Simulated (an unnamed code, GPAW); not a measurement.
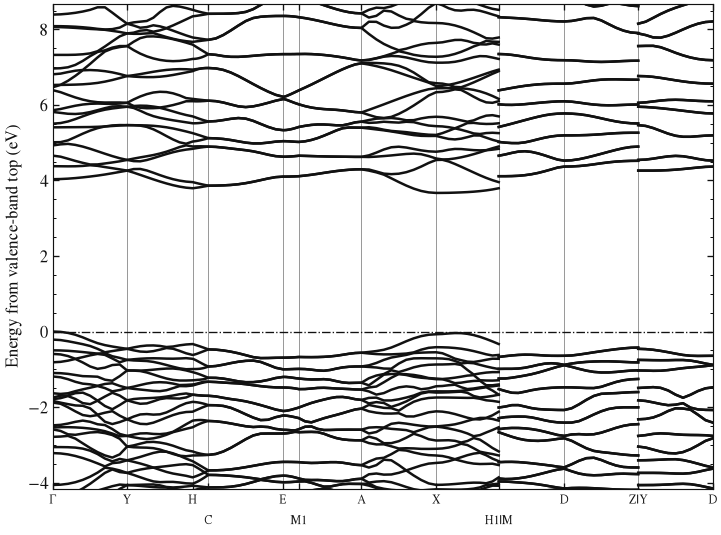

Band structure. Energies are counted from the top of the valence band.

Which system does the plot belong to?
A. monoclinic ZrO₂, space group P2_1/c (No. 14), 12 atoms in the cell (a = 5.15 Å, b = 5.20 Å, c = 5.32 Å, α = 90.00°, β = 99.16°, γ = 90.00°); PBE
B. rocksalt LaBi, space group Fm-3m, 2 atoms in the primitive cell (cubic a = 6.565 Å); LDA
C. CdI2-type SnS₂, space group P-3m1, 3 atoms in the cell (a = 3.639 Å, c = 5.868 Å (hexagonal axes)); PBEsol+SOC
D. cubic perovskite-type KTaO₃, space group Pm-3m, 5 atoms in the cell (cubic a = 3.988 Å); PBEsol

Answer. A. A wide-gap semiconductor or insulator. The gap along this path is 3.67 eV, from the valence-band top at Γ to the conduction-band bottom at X; the smallest direct gap, between X and H1, is only slightly larger at 3.72 eV. At X the top valence band lies only 0.07 eV lower. The top valence level at Γ is a single band, not degenerate (spin aside). The top valence band spans 0.7 eV and the lowest conduction band 0.9 eV.

unnamed code; PBE, JTH PAW, no spin polarisation, no spin-orbit coupling, 5×5×5 k mesh, 1380 eV cutoff, Fermi-Dirac smearing of 0.05 eV.

LDA, GGA and most meta-GGA functionals understate gaps. The cell is at 5 GPa in this functional. In reduced coordinates of the cell that was run, Y is (0, 0, 0.5), H is (−0.434, 0, 0.571), C is (−0.5, 0, 0.5), E is (−0.5, 0.5, 0.5), M1 is (−0.566, 0.5, 0.429), A is (−0.5, 0.5, 0), X is (−0.5, 0, 0), H1 is (−0.566, 0, 0.429), M is (−0.434, 0.5, 0.571), D is (0, 0.5, 0.5) and Z is (0, 0.5, 0).

Run times: PBEsol band structure in the unnamed code (5 atoms), 28 s on 4 threads; PBE band structure in the unnamed code (12 atoms), 2.4 min on 4 threads. Each time covers all that its run computed. The hosts were shared, so the times are rough. The unnamed code was a development build.
